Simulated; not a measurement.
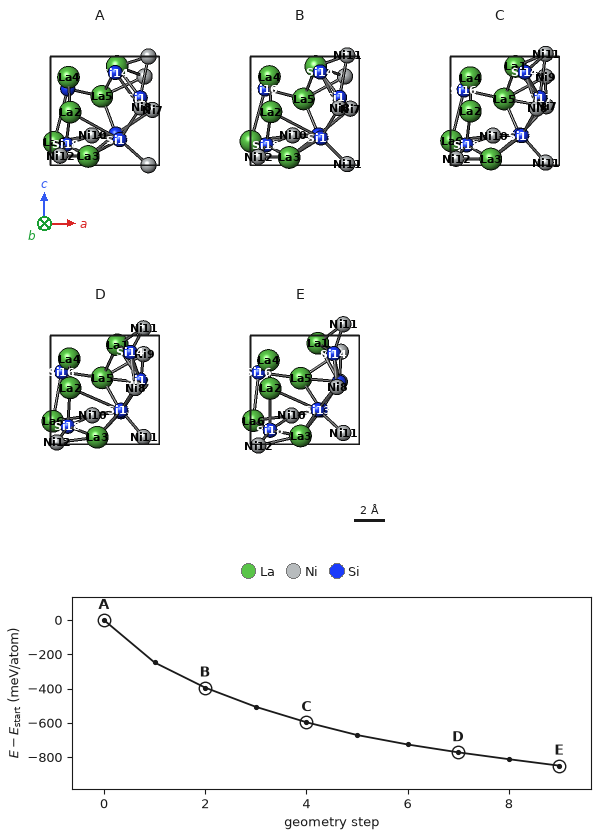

Frames of a relaxation of an amorphous cell of composition LaSiNi (coarse preliminary run), marked on the history of the run. Style: ball-and-stick. Shown: the cell of the calculation, along the b axis.

All numbers below come from an electronic-structure code, DFT PBEsol, scalar-relativistic, plane waves, PAW. Set-up: plane-wave cutoff 420 eV; k-point mesh 1 × 1 × 1; occupations gaussian; smearing width 0.1 eV; no spin polarisation; atoms relaxed in a fixed cell; force threshold 0.3 eV/Å; at most 10 steps.

What happens along the run?

Answer. The relaxation stopped without meeting its thresholds, so the last structure isn't shown to be converged. It used up its limit of 10 steps. The largest move is that of a Si atom, 1.45 Å roughly along [2 1 0]. By element the largest moves are Si 1.45 Å, Ni 1.13 Å, La 0.84 Å. The cell doesn't change. Near-neighbour distances that change, for instance: Ni–Si 3.978 → 2.571 Å, Ni–Si 4.030 → 2.655 Å, Ni–Si 3.605 → 2.347 Å, La–Ni 2.372 → 3.542 Å. New bonds form, among them: La–Ni (3.46 → 2.77 Å), La–Ni (3.83 → 2.95 Å), La–Si (3.95 → 2.89 Å), Ni–Ni (2.85 → 2.37 Å). Bonds break, among them: La–Ni (2.37 → 3.54 Å). Among the angles between lasting bonds that change: Si–Ni–Si 161.4° → 99.6°, La–Ni–Si 84.9° → 134.7°, Ni–Ni–Si 90.7° → 137.3°. After 9 geometry steps the energy has fallen by 849 meV per atom. Largest force component: 6 eV/Å at the start, 0.59 eV/Å at the end. From step 0 to 2: a Si atom moves most (0.39 Å), energy −394 meV per atom. From step 2 to 4: a Si atom moves most (0.38 Å), energy −202 meV per atom. From step 4 to 7: a Si atom moves most (0.52 Å), energy −176 meV per atom. From step 7 to 9: a Ni atom moves most (0.38 Å), energy −77.8 meV per atom.

```tsv
step	E − E(0), meV/atom	largest force component, eV/Å
0	0.00	5.9585
1	-247.31	3.3475
2	-393.94	2.4177
3	-505.86	1.7121
4	-595.80	1.3889
5	-670.35	0.9917
6	-725.53	0.6567
7	-771.38	0.7031
8	-811.31	0.4963
9	-849.16	0.5852
```

Limits of the set-up: the periodic images lie only 7.3 Å apart, so the values are limited by the cell's size; an element that often carries a moment was run without spin polarisation.

The PBEsol relaxation behind this (18 atoms in its input) lasted 11 s of wall time on 8 threads of AMD EPYC 7B13 (Zen 3), with a peak memory of 0.59 GiB. Command: `dft run input.yaml --threads 8 --pin off --max-ram 14336MiB --backend cpu --events-out ev --progress --plain --runs-dir out`. The host was shared with other jobs. The program was a development build.
